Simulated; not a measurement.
Nudged elastic band, with input and output: B$_{16}$P$_{16}$H (charge −1) (part 3 of 3)

B$_{16}$P$_{16}$H (defect cell, 33 atoms in the cell, total charge −1); DFT PBE, scalar-relativistic, plane waves, PAW, no spin polarisation; cutoff 420 eV, 2×2×2 k-mesh, Gaussian smearing of 0.02 eV. The structure derives from a Materials Project entry. It belongs to a series of runs on one base structure; here: climbing-image band for the jump of H by 2.65 A.

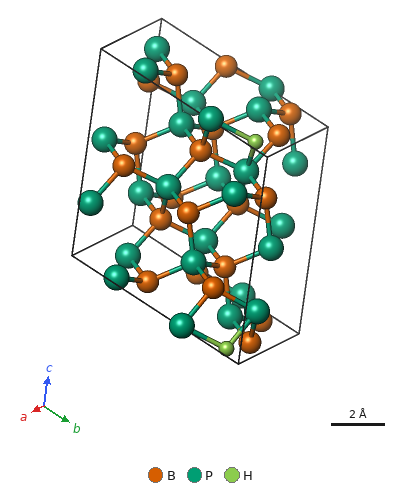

Figure 1. The structure as given in the input (ball-and-stick view of the cell of the calculation, seen slightly off an axis).

The last band as extended XYZ (Å, eV, eV/Å)
```
33
Lattice="-4.7996 -2.7711 -5.3056 4.7996 2.7711 -5.3056 3.1997 -5.5421 5.3056" Properties=species:S:1:pos:R:3:forces:R:3 image=0 energy=-14602.47728
B     1.6012   -4.6148    2.6528   -0.0038   0.0017   0.0022
B     0.0040   -1.8483   -2.6527   -0.0007  -0.0033   0.0017
B     3.1998   -1.8703   -2.6554    0.0009   0.0011   0.0049
B    -1.6194   -4.6071   -2.6554   -0.0016   0.0031   0.0049
B     4.8097   -4.6126    2.6506    0.0025   0.0011   0.0059
B     4.8129   -4.6109   -2.6388   -0.0100  -0.0032   0.0061
B     1.5769   -4.6078   -2.6347    0.0037  -0.0043   0.0020
B    -0.0020   -1.8731   -7.9401   -0.0049   0.0092  -0.0022
B    -0.0050   -3.6988    0.0082    0.0015   0.0000   0.0030
B    -1.5939   -0.9202   -5.3008    0.0035   0.0016   0.0001
B     1.5998   -0.9248   -5.2999    0.0003   0.0017   0.0002
B     1.5982   -0.9220   -0.0018   -0.0093   0.0042   0.0116
B     3.1987   -3.6941    0.0056    0.0015  -0.0014  -0.0003
B     3.2002   -3.6969   -5.3075    0.0013  -0.0125   0.0143
B    -0.0060   -3.6970   -5.2974    0.0008   0.0007   0.0018
B     3.2024    1.8490   -5.2996    0.0053   0.0010   0.0107
P     6.3955   -1.8454   -0.6645    0.0029   0.0000  -0.0031
P    -0.0003   -1.8518   -0.6644    0.0002   0.0022  -0.0038
P     3.2020   -1.8525   -0.6775    0.0027  -0.0013  -0.0040
P     3.1964   -1.8428   -5.9831    0.0012   0.0039  -0.0050
P     0.0027   -7.3879   -0.6729   -0.0068  -0.0026  -0.0025
P     4.7961   -4.6205   -0.6647   -0.0003   0.0000  -0.0049
P     1.5945   -4.6139   -0.6590   -0.0048   0.0017   0.0004
P     0.0012   -1.8543   -5.9645    0.0001  -0.0045   0.0008
P     4.7908   -0.9373   -3.3121   -0.0006  -0.0015  -0.0050
P    -1.5912   -0.9188   -3.3144    0.0076   0.0041  -0.0035
P     1.6091   -0.9218   -3.3121   -0.0011  -0.0003  -0.0014
P    -3.2497   -3.6699   -3.3441   -0.0097   0.0079  -0.0071
P     3.2059   -3.6877    1.9935    0.0007  -0.0028  -0.0011
P     3.1963   -3.7504   -3.3440    0.0044  -0.0146  -0.0100
P    -0.0160   -3.6958   -3.3121   -0.0011   0.0010  -0.0040
P    -1.5571   -0.8991   -8.6437    0.0124   0.0050  -0.0035
H     0.0004   -0.0003   -9.4246    0.0011   0.0013  -0.0092
33
Lattice="-4.7996 -2.7711 -5.3056 4.7996 2.7711 -5.3056 3.1997 -5.5421 5.3056" Properties=species:S:1:pos:R:3:forces:R:3 image=1 energy=-14602.20512
B     1.5948   -4.6127    2.6568    0.0088  -0.0006  -0.0395
B     0.0025   -1.8547   -2.6488    0.0039   0.0079  -0.0394
B     3.2025   -1.8632   -2.6459   -0.0024  -0.0045  -0.0293
B    -1.6122   -4.6081   -2.6459   -0.0050   0.0001  -0.0292
B     4.8121   -4.6113    2.6568    0.0002   0.0001  -0.0261
B     4.7971   -4.6199   -2.6479    0.0134   0.0077  -0.0265
B     1.5919   -4.6154   -2.6488   -0.0115   0.0069  -0.0174
B    -0.0013   -1.8559   -7.9544    0.0003  -0.0136  -0.0174
B    -0.0034   -3.7064    0.0027   -0.0032   0.0233  -0.0149
B    -1.5820   -0.9134   -5.2996   -0.0394  -0.0227  -0.0171
B     1.6003   -0.9247   -5.2969    0.0031   0.0054  -0.0293
B     1.5743   -0.9090    0.0081    0.0154  -0.0082  -0.0187
B     3.1991   -3.6939    0.0087    0.0062   0.0000  -0.0293
B     3.1997   -3.7243   -5.2975    0.0006   0.0173  -0.0186
B    -0.0117   -3.6919   -5.3029    0.0185  -0.0143  -0.0149
B     3.2191    1.8585   -5.2966   -0.0097  -0.0056  -0.0235
P     6.3830   -1.8395   -0.6678    0.0379  -0.0163  -0.0361
P    -0.0014   -1.8657   -0.6678    0.0049   0.0410  -0.0361
P     3.2008   -1.8524   -0.6689   -0.0056   0.0079  -0.0420
P     3.1959   -1.8440   -5.9745    0.0041  -0.0086  -0.0420
P     0.0165   -7.3800   -0.6710   -0.0466  -0.0269  -0.0319
P     4.7874   -4.6255   -0.6639    0.0324   0.0186  -0.0491
P     1.6017   -4.6148   -0.6615   -0.0133   0.0020  -0.0289
P     0.0041   -1.8477   -5.9671   -0.0049  -0.0125  -0.0289
P     4.7943   -0.9333   -3.3165   -0.0093   0.0041  -0.0245
P    -1.5929   -0.9197   -3.3120   -0.0091  -0.0052  -0.0261
P     1.6054   -0.9225   -3.3091    0.0093  -0.0041  -0.0238
P    -3.2257   -3.6813   -3.3378   -0.0250   0.0096  -0.0616
P     3.2036   -3.6906    1.9965    0.0011   0.0101  -0.0238
P     3.1984   -3.7240   -3.3378   -0.0042  -0.0263  -0.0616
P    -0.0109   -3.6946   -3.3165   -0.0011  -0.0100  -0.0244
P    -1.5768   -0.9104   -8.6432    0.0305   0.0176  -0.0594
H     0.0018    0.0010   -9.9019   -0.0005  -0.0002   0.9913
33
Lattice="-4.7996 -2.7711 -5.3056 4.7996 2.7711 -5.3056 3.1997 -5.5421 5.3056" Properties=species:S:1:pos:R:3:forces:R:3 image=2 energy=-14601.58904
B     1.5935   -4.6138    2.6623   -0.0187   0.0198  -0.0605
B     0.0008   -1.8552   -2.6433    0.0078  -0.0261  -0.0605
B     3.2029   -1.8598   -2.6457    0.0031  -0.0120  -0.0322
B    -1.6090   -4.6095   -2.6457   -0.0088   0.0086  -0.0322
B     4.8109   -4.6119    2.6564    0.0329   0.0190  -0.0559
B     4.7940   -4.6217   -2.6466    0.0064   0.0037  -0.0288
B     1.5964   -4.6175   -2.6518   -0.0096   0.0023  -0.0261
B    -0.0009   -1.8509   -7.9574   -0.0028  -0.0095  -0.0261
B    -0.0013   -3.7176   -0.0014   -0.0110   0.0291  -0.0266
B    -1.5634   -0.9027   -5.3027   -0.0448  -0.0259  -0.0158
B     1.5991   -0.9259   -5.2964    0.0049   0.0088  -0.0286
B     1.5672   -0.9038    0.0030   -0.1204   0.0674  -0.0139
B     3.1975   -3.6944    0.0092    0.0101  -0.0001  -0.0286
B     3.2007   -3.7329   -5.3026   -0.0019  -0.1382  -0.0139
B    -0.0204   -3.6845   -5.3071    0.0197  -0.0240  -0.0265
B     3.2217    1.8600   -5.3001    0.1080   0.0623  -0.0287
P     6.3665   -1.8323   -0.6626   -0.0226   0.0294  -0.0939
P    -0.0034   -1.8835   -0.6626    0.0141  -0.0341  -0.0938
P     3.2045   -1.8551   -0.6630   -0.0043  -0.0113  -0.0588
P     3.1955   -1.8394   -5.9686   -0.0118   0.0020  -0.0589
P     0.0373   -7.3680   -0.6665    0.0128   0.0075  -0.0902
P     4.7773   -4.6313   -0.6579    0.0332   0.0191  -0.0465
P     1.6051   -4.6134   -0.6625   -0.0041   0.0020  -0.0277
P     0.0070   -1.8454   -5.9681   -0.0002  -0.0045  -0.0277
P     4.7994   -0.9339   -3.3171   -0.0143   0.0022  -0.0394
P    -1.5900   -0.9180   -3.3116   -0.0060  -0.0034  -0.0226
P     1.6010   -0.9235   -3.3090    0.0102  -0.0014  -0.0340
P    -3.2154   -3.6853   -3.3294   -0.0214   0.0122  -0.0664
P     3.2004   -3.6939    1.9966    0.0038   0.0095  -0.0340
P     3.2001   -3.7131   -3.3294   -0.0001  -0.0246  -0.0665
P    -0.0090   -3.6899   -3.3171   -0.0052  -0.0135  -0.0393
P    -1.5869   -0.9162   -8.6329    0.0333   0.0192  -0.0832
H     0.0031    0.0017  -10.3833    0.0079   0.0045   1.3882
33
Lattice="-4.7996 -2.7711 -5.3056 4.7996 2.7711 -5.3056 3.1997 -5.5421 5.3056" Properties=species:S:1:pos:R:3:forces:R:3 image=3 energy=-14601.13495
B     1.6013   -4.6212    2.6688    0.0019  -0.0022  -0.0037
B    -0.0017   -1.8448   -2.6368   -0.0009   0.0028  -0.0037
B     3.2021   -1.8565   -2.6488    0.0005  -0.0010  -0.0023
B    -1.6066   -4.6119   -2.6488   -0.0006   0.0009  -0.0022
B     4.8007   -4.6178    2.6608   -0.0020  -0.0012   0.0020
B     4.7931   -4.6222   -2.6494    0.0025   0.0014   0.0007
B     1.5994   -4.6178   -2.6555   -0.0037   0.0018   0.0023
B     0.0003   -1.8481   -7.9611   -0.0002  -0.0041   0.0023
B     0.0021   -3.7256   -0.0059   -0.0009   0.0041   0.0033
B    -1.5492   -0.8944   -5.3109   -0.0033  -0.0019   0.0019
B     1.5984   -0.9285   -5.3006    0.0012  -0.0016   0.0031
B     1.6009   -0.9213   -0.0031    0.0009  -0.0028   0.0004
B     3.1948   -3.6936    0.0050   -0.0008   0.0019   0.0031
B     3.2023   -3.6950   -5.3087   -0.0019   0.0018   0.0004
B    -0.0256   -3.6775   -5.3115    0.0031  -0.0028   0.0033
B     3.1828    1.8376   -5.3041   -0.0151  -0.0088   0.0007
P     6.3757   -1.8409   -0.6457   -0.0002   0.0022   0.0035
P    -0.0063   -1.8713   -0.6457    0.0017  -0.0009   0.0035
P     3.2100   -1.8530   -0.6576   -0.0017  -0.0043   0.0008
P     3.2000   -1.8356   -5.9632   -0.0045   0.0008   0.0007
P     0.0334   -7.3702   -0.6495   -0.0013  -0.0007   0.0104
P     4.7679   -4.6368   -0.6570    0.0074   0.0042  -0.0004
P     1.6059   -4.6130   -0.6664    0.0056  -0.0007  -0.0034
P     0.0077   -1.8448   -5.9721    0.0022   0.0052  -0.0035
P     4.8043   -0.9347   -3.3167   -0.0016   0.0034  -0.0031
P    -1.5882   -0.9169   -3.3160   -0.0003  -0.0002  -0.0006
P     1.5982   -0.9237   -3.3090   -0.0028   0.0011  -0.0021
P    -3.2060   -3.6900   -3.3236    0.0013  -0.0005  -0.0028
P     3.1989   -3.6962    1.9966   -0.0005  -0.0030  -0.0020
P     3.2008   -3.7025   -3.3236    0.0002   0.0014  -0.0028
P    -0.0072   -3.6852   -3.3167    0.0021  -0.0032  -0.0030
P    -1.5973   -0.9222   -8.6206    0.0017   0.0010  -0.0060
H     0.0034    0.0019  -10.8598    0.0101   0.0058  -0.0009
33
Lattice="-4.7996 -2.7711 -5.3056 4.7996 2.7711 -5.3056 3.1997 -5.5421 5.3056" Properties=species:S:1:pos:R:3:forces:R:3 image=4 energy=-14601.55112
B     1.6067   -4.6242    2.6665    0.0199  -0.0138   0.0441
B    -0.0016   -1.8386   -2.6391   -0.0020   0.0241   0.0441
B     3.2031   -1.8505   -2.6471    0.0022   0.0186   0.0643
B    -1.6009   -4.6139   -2.6471    0.0172  -0.0074   0.0644
B     4.7919   -4.6228    2.6674   -0.0308  -0.0178   0.0811
B     4.7935   -4.6219   -2.6551    0.0019   0.0011   0.0294
B     1.6000   -4.6173   -2.6587   -0.0005   0.0008   0.0421
B     0.0010   -1.8478   -7.9643    0.0005  -0.0009   0.0421
B     0.0052   -3.7124   -0.0071    0.0114   0.0499   0.0518
B    -1.5655   -0.9038   -5.3159   -0.0671  -0.0388   0.0345
B     1.5981   -0.9291   -5.3075   -0.0029  -0.0028   0.0271
B     1.6330   -0.9413    0.0131    0.1378  -0.0923   0.1280
B     3.1942   -3.6935   -0.0019   -0.0038  -0.0011   0.0270
B     3.2010   -3.6572   -5.2925   -0.0110   0.1652   0.1279
B    -0.0127   -3.6814   -5.3127    0.0491  -0.0151   0.0518
B     3.1572    1.8228   -5.2897   -0.1171  -0.0677   0.1187
P     6.4160   -1.8602   -0.6525    0.1742  -0.0834   0.0221
P    -0.0029   -1.8267   -0.6525    0.0148   0.1931   0.0221
P     3.2142   -1.8503   -0.6590    0.0170   0.0110   0.0506
P     3.2044   -1.8333   -5.9647    0.0180   0.0093   0.0506
P    -0.0084   -7.3943   -0.6532   -0.1770  -0.1021   0.0364
P     4.7717   -4.6345   -0.6639    0.0146   0.0084   0.0279
P     1.6014   -4.6157   -0.6713   -0.0217  -0.0125   0.0375
P     0.0032   -1.8474   -5.9769   -0.0216  -0.0125   0.0375
P     4.8048   -0.9317   -3.3252   -0.0001   0.0111   0.0223
P    -1.5909   -0.9185   -3.3239   -0.0122  -0.0071   0.0192
P     1.5990   -0.9235   -3.3130   -0.0015   0.0007   0.0352
P    -3.1944   -3.6981   -3.3202    0.0444  -0.0322   0.0682
P     3.1995   -3.6956    1.9926   -0.0001  -0.0017   0.0352
P     3.1995   -3.6884   -3.3202   -0.0057   0.0545   0.0682
P    -0.0044   -3.6862   -3.3252    0.0096  -0.0057   0.0223
P    -1.6080   -0.9284   -8.6182   -0.0435  -0.0252   0.0636
H     0.0009    0.0006  -11.2601   -0.0136  -0.0079  -1.5970
33
Lattice="-4.7996 -2.7711 -5.3056 4.7996 2.7711 -5.3056 3.1997 -5.5421 5.3056" Properties=species:S:1:pos:R:3:forces:R:3 image=5 energy=-14602.21130
B     1.6042   -4.6222    2.6599   -0.0089   0.0047   0.0219
B    -0.0012   -1.8417   -2.6458   -0.0003  -0.0101   0.0220
B     3.2046   -1.8455   -2.6448    0.0027   0.0139   0.0500
B    -1.5958   -4.6151   -2.6449    0.0134  -0.0046   0.0500
B     4.7925   -4.6225    2.6676    0.0028   0.0016   0.0423
B     4.7950   -4.6210   -2.6556    0.0052   0.0030   0.0384
B     1.5990   -4.6168   -2.6567   -0.0056   0.0002   0.0476
B     0.0009   -1.8489   -7.9623   -0.0026  -0.0050   0.0476
B     0.0046   -3.6893   -0.0069   -0.0034   0.0702   0.0434
B    -1.5895   -0.9177   -5.3156   -0.0765  -0.0442   0.0423
B     1.5972   -0.9283   -5.3099   -0.0034   0.0016   0.0345
B     1.6371   -0.9438    0.0252    0.0095  -0.0108   0.0807
B     3.1944   -3.6946   -0.0043   -0.0003  -0.0038   0.0345
B     3.2009   -3.6524   -5.2804   -0.0046   0.0134   0.0807
B     0.0070   -3.6935   -5.3125    0.0593  -0.0381   0.0433
B     3.1613    1.8252   -5.2807    0.0104   0.0060   0.0711
P     6.4446   -1.8731   -0.6697    0.0939  -0.0419  -0.0127
P     0.0003   -1.7955   -0.6697    0.0106   0.1030  -0.0129
P     3.2175   -1.8476   -0.6604    0.0102   0.0065   0.0384
P     3.2084   -1.8318   -5.9660    0.0108   0.0057   0.0384
P    -0.0378   -7.4113   -0.6663   -0.0908  -0.0524   0.0018
P     4.7802   -4.6296   -0.6671    0.0226   0.0130   0.0323
P     1.5949   -4.6180   -0.6694   -0.0214  -0.0078   0.0472
P    -0.0022   -1.8519   -5.9750   -0.0174  -0.0147   0.0472
P     4.8029   -0.9264   -3.3304   -0.0078   0.0172   0.0253
P    -1.5948   -0.9207   -3.3273   -0.0146  -0.0085   0.0284
P     1.6001   -0.9237   -3.3156    0.0009  -0.0015   0.0311
P    -3.1907   -3.7012   -3.3150    0.0109  -0.0094   0.0578
P     3.1997   -3.6945    1.9900   -0.0008   0.0015   0.0311
P     3.1987   -3.6836   -3.3150   -0.0027   0.0141   0.0579
P    -0.0007   -3.6905   -3.3304    0.0110  -0.0154   0.0253
P    -1.6086   -0.9287   -8.6180   -0.0035  -0.0020   0.0407
H    -0.0008   -0.0003  -11.6682   -0.0095  -0.0057  -1.2277
33
Lattice="-4.7996 -2.7711 -5.3056 4.7996 2.7711 -5.3056 3.1997 -5.5421 5.3056" Properties=species:S:1:pos:R:3:forces:R:3 image=6 energy=-14602.47728
B     1.6016   -4.6202    2.6511    0.0093  -0.0042   0.0116
B    -0.0005   -1.8452   -2.6547   -0.0013   0.0125   0.0143
B     3.2058   -1.8451   -2.6445   -0.0008  -0.0007   0.0018
B    -1.5949   -4.6144   -2.6446   -0.0015   0.0000   0.0030
B     4.7970   -4.6200    2.6589   -0.0053  -0.0010   0.0107
B     4.7937   -4.6219   -2.6479   -0.0035  -0.0016   0.0001
B     1.6000   -4.6173   -2.6471   -0.0003  -0.0017   0.0002
B     0.0010   -1.8480   -7.9528   -0.0015   0.0014  -0.0003
B    -0.0001   -3.6719   -0.0026   -0.0009  -0.0011   0.0049
B    -1.6100   -0.9295   -5.3078   -0.0025  -0.0011   0.0059
B     1.5986   -0.9274   -5.3056    0.0038  -0.0017   0.0022
B     1.6229   -0.9343    0.0181   -0.0037   0.0043   0.0020
B     3.1957   -3.6938    0.0001    0.0007   0.0033   0.0017
B     3.2018   -3.6690   -5.2872    0.0049  -0.0092  -0.0022
B     0.0196   -3.7060   -5.3082    0.0016  -0.0031   0.0049
B     3.1864    1.8399   -5.2916    0.0100   0.0032   0.0061
P     6.4494   -1.8722   -0.6913    0.0097  -0.0079  -0.0071
P     0.0034   -1.7917   -0.6912   -0.0044   0.0146  -0.0100
P     3.2158   -1.8463   -0.6593    0.0011  -0.0011  -0.0040
P     3.2085   -1.8337   -5.9649    0.0006   0.0015  -0.0050
P    -0.0428   -7.4140   -0.6852   -0.0124  -0.0050  -0.0035
P     4.7909   -4.6233   -0.6616   -0.0076  -0.0041  -0.0035
P     1.5906   -4.6203   -0.6593    0.0011   0.0003  -0.0014
P    -0.0062   -1.8545   -5.9649   -0.0007   0.0028  -0.0011
P     4.7973   -0.9186   -3.3303   -0.0027   0.0012  -0.0040
P    -1.6026   -0.9253   -3.3257    0.0068   0.0026  -0.0025
P     1.6039   -0.9256   -3.3173   -0.0029   0.0000  -0.0031
P    -3.1944   -3.6993   -3.3118    0.0048  -0.0017   0.0004
P     3.2000   -3.6904    1.9884   -0.0002  -0.0022  -0.0038
P     3.1986   -3.6878   -3.3117   -0.0001   0.0045   0.0008
P     0.0034   -3.6993   -3.3302   -0.0012  -0.0039  -0.0050
P    -1.5964   -0.9217   -8.6231    0.0003   0.0000  -0.0049
H    -0.0004    0.0003  -12.0774   -0.0011  -0.0013  -0.0092
```

Results in brief

| quantity | value |
| --- | --- |
| outcome | converged |
| barrier, forward | 1.342 eV |
| barrier, backward | 1.342 eV |
| electrons treated | 130 |
| wall time | 2 min (CPU time 5.5 min) |
| peak memory | 1.8 GiB |

Remarks

The order of the saddle point was not checked.

Hardware: 4 threads of Arm Neoverse V1. The host was shared with other jobs. The program was a development build.
